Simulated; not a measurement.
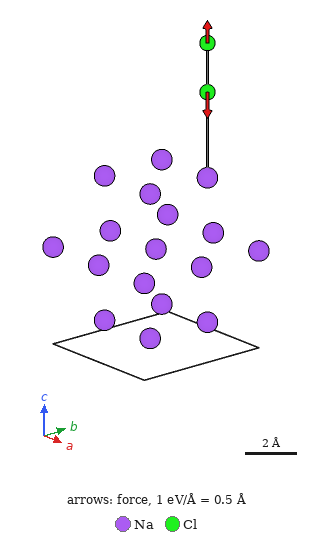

Starting geometry of a slab of composition Na6Cl (cut from the Im-3m phase) with the computed forces as red arrows. The picture is a ball-and-stick view of the cell of the calculation, outlined in the plane, without the vacuum, seen from a free direction.

Case: 1 Cl2 a cell, upright, over a top Na site. The slab is the (1 1 0) face of Na with Cl2 on it. 4 atoms are held fixed.

Theory: DFT PBE+D3(BJ), scalar-relativistic, plane waves, PAW. (plane-wave cutoff 420 eV; k-point mesh 3 × 3 × 1; occupations gaussian; smearing width 0.1 eV; no spin polarisation; dipole correction; atoms relaxed in a fixed cell; force threshold 0.04 eV/Å; at most 100 steps)

Is this structure relaxed? If not, where do the atoms go?

It isn't relaxed: the largest force vector, on a Cl atom, is 2.20 eV/Å. The final displacements have little in common with the starting forces (cosine between the two patterns 0.19). The largest moves, 4.99 Å, are those of Na atoms. Largest moves by element: Na 4.99 Å, Cl 1.14 Å. The cell doesn't change. Some distances before and after: Cl–Cl 1.998 → 3.571 Å, Cl–Na 3.480 → 2.493 Å. Near contacts open: Cl–Cl (2.00 → 3.57 Å). The energy falls by 2.865 eV per cell of the calculation in 31 accepted moves (33 points after the start). The largest force component left free by the constraints goes from 2.2 to 0.034 eV/Å. 2 steps only repeated the SCF at the same geometry. The forces were under the threshold at step 26 (counted from 0), but the run went on from there.

Limits of the set-up: the periodic images lie only 7.1 Å apart, so the values are limited by the cell's size.

Time and hardware: the PBE+D3(BJ) relaxation behind this (14 atoms in its input) took 6.9 min on 4 threads of Arm Neoverse V1, with a peak memory of 1.9 GiB. The command was `dft run input.yaml --threads 4 --pin off --max-ram 10240MiB --backend cpu --events-out ev --progress --plain --runs-dir out`. The host was shared with other jobs. The program was a development build.
